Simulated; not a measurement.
**LuBi2ClO4: densities and their changes**

Space group P4/mmm; the calculation finds a residual pressure of about 4 GPa at this fixed cell.

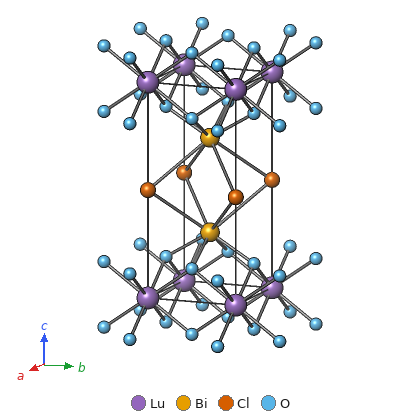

The conventional cell.

```
Lu Bi Cl O
1.0
     3.82320    0.00000    0.00000
     0.00000    3.82320    0.00000
     0.00000    0.00000    8.85600
Lu Bi Cl O
1 2 1 4
Direct
  0.00000 0.00000 0.00000
  0.50000 0.50000 0.71930
  0.50000 0.50000 0.28070
  0.00000 0.00000 0.50000
  0.50000 0.00000 0.84800
  0.00000 0.50000 0.84800
  0.50000 0.00000 0.15200
  0.00000 0.50000 0.15200
```

Computed with an electronic-structure code, DFT PBE, scalar-relativistic, plane waves, PAW.

Core electrons are frozen (PAW), so the maps are meaningful between the atoms, not at the nuclei.

## 1. Bonding charge

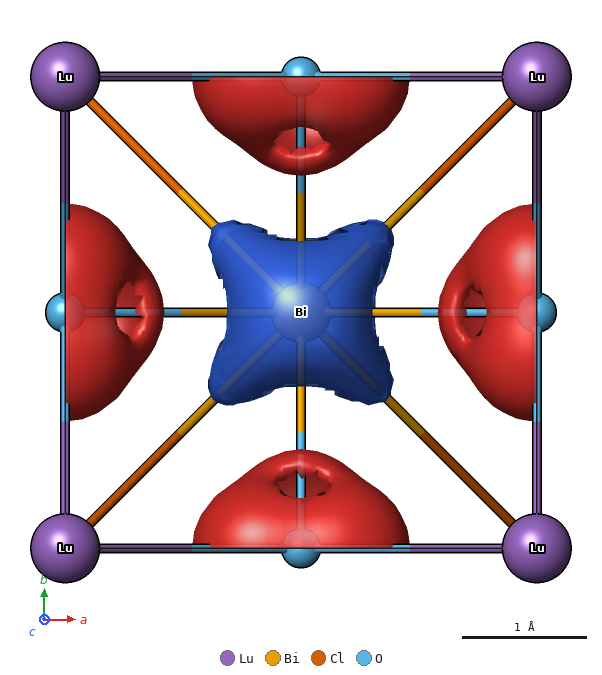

Deformation density (self-consistent density less superposed neutral spherical atoms): red surfaces at +0.1 and blue ones at −0.1 e/Å³, in the conventional cell seen along the c axis (the regions close to the nuclei are left out). Cores are masked to 1.0 Å (Lu), 0.9 Å (Bi), 0.7 Å (Cl) and 0.6 Å (O).

**Read the map: where is density gained and where lost?**

Bi–O (2.23 Å): Δρ is −0.007 e/Å³ at the midpoint (close to a masked core, so read it with care).
Lu–O (2.34 Å): Δρ is +0.02 e/Å³ at the midpoint (close to a masked core, so read it with care).
Over the whole cell, outside the masked cores, the largest gain lies at the edge of the masked core of O, and the largest loss lies at the edge of the masked core of Bi.
The rearranged charge, half the integral of |Δρ|, is about 0.29 e an atom.
Bader charges: Lu +2.21, Bi +1.79, Cl −0.75 and O −1.26 e.

## 2. Moving an atom

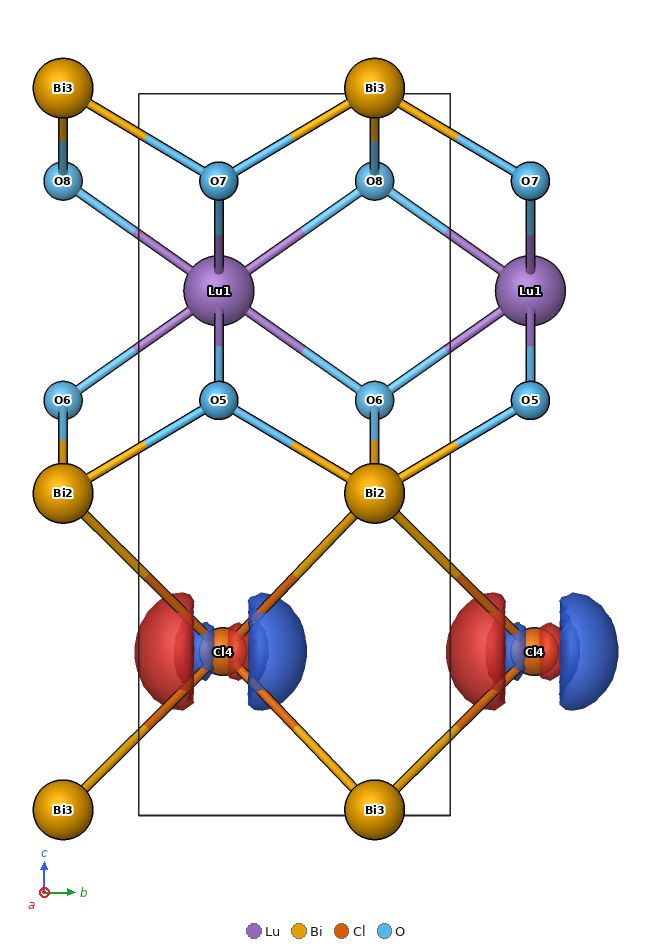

LuBi2ClO4: one atom of the 8-atom cell (and its periodic copies) was moved a little. Density after less density before, blue at +0.08 and red at −0.08 e/Å³, seen along the a axis; cell a = 3.82 Å, b = 3.82 Å, c = 8.86 Å, α = 90.00°, β = 90.00°, γ = 90.00°. The lobes lie largely inside the PAW sphere, where the density is a smoothed one.

**Find the displaced atom and its direction.**

Cl4 moved towards the blue lobe, to the right in the picture. In the run the shift was 0.05 Å along [0 1 0] in the axes of the cell drawn.

**How much does the computed force on the atom change?**

The force on it changes by 0.08 eV/Å along the move, against it: a stiffness of about 1.5 eV/Å² for this sublattice shift.

## 3. Change of volume

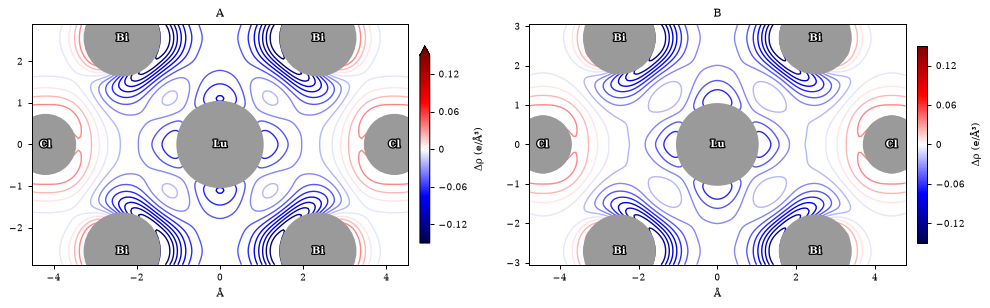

LuBi2ClO4: deformation density on the (110) plane of the conventional cell at two volumes, with the same fractional coordinates and one colour scale. Grey discs cover the cores.

**Which panel is the larger cell, by how much, and what changes?**

B is the larger cell: A has 85 % of the volume of B.
- The pressure is 4 GPa in B and 34 GPa in A.
- Bader charges in B: Lu +2.21, Bi +1.79, Cl −0.75 and O −1.26 e; in A: Lu +2.15, Bi +1.85, Cl −0.75 and O −1.28 e.
- The rearranged charge is 0.29 e an atom in B and 0.29 e in A.
- The scaled cell isn't relaxed: forces reach 3.3 eV/Å.

## 4. Putting it together

Charge passes from Lu (Pauling electronegativity 1.27, the largest loss an atom) to O (3.44, the largest gain), the direction that the scale predicts; the Bader charges fall short of whole formal charges, as they usually do. The two pressures give a mean stiffness −ΔP/Δln V of about 185 GPa over this range, with the atoms held at their fractional positions.

Run times: 3 timed runs behind this (inputs of 8 atoms) took 41 to 60 s of wall time each, on 2 threads of Arm Neoverse V1. Launch command: `dft run input.yaml --threads 2 --pin off --max-ram 4096MiB --backend cpu --events-out ev --progress --plain --runs-dir out`. The hosts were shared, so the times are rough. The program was a development build.
